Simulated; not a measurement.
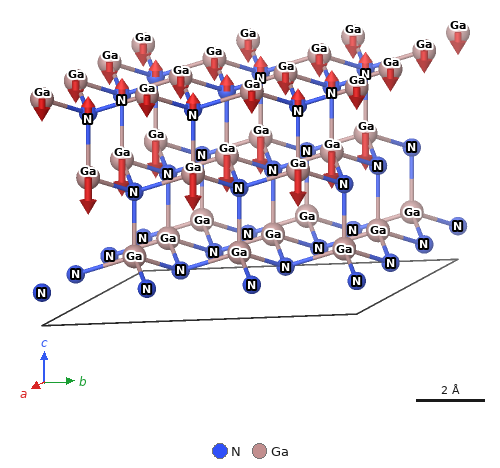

This is a constrained relaxation of a slab of composition GaN (cut from the F-43m phase). The starting structure is drawn; red arrows show the displacements, 10 times their true length.

A ball-and-stick model of the 3 × 3 repeat of the cell, outlined in the plane, without the vacuum, seen slightly off an axis.

Case: clean slab, lower half held. The slab is the (1 1 1) face of GaN. 3 atoms are held fixed.

All numbers below come from DFT PBEsol, scalar-relativistic, plane waves, PAW. Set-up: plane-wave cutoff 420 eV; k-point mesh 9 × 9 × 1; occupations gaussian; smearing width 0.05 eV; no spin polarisation; dipole correction; atoms relaxed in a fixed cell; force threshold 0.03 eV/Å; at most 70 steps.

Q: What happened in the run?

A: After 4 geometry steps the energy has fallen by 99.4 meV per cell of the calculation. The largest force component left free by the constraints goes from 1.5 to 0.017 eV/Å. The atom that moves furthest is a Ga atom (0.11 Å along the normal (−c)). By element the largest moves are Ga 0.11 Å, N 0.05 Å. The cell doesn't change. Among the contacts that change: Ga–N 1.948 → 2.112 Å, Ga–N 1.948 → 1.911 Å. Among the angles between lasting bonds that change: Ga–N–Ga 109.5° → 106.1°, N–Ga–N 109.5° → 112.6°, Ga–N–Ga 109.5° → 112.6°.

Time and hardware: a run of the PBEsol relaxation behind this (6 atoms in its input) needed 28 s of wall time on one thread of Intel Xeon 6975P-C (Granite Rapids), with a peak memory of 0.47 GiB. Launch command: `dft run input.yaml --threads 1 --pin off --max-ram 2560MiB --backend cpu --events-out ev --progress --plain --runs-dir out`. The host was shared, and the program was a development build.
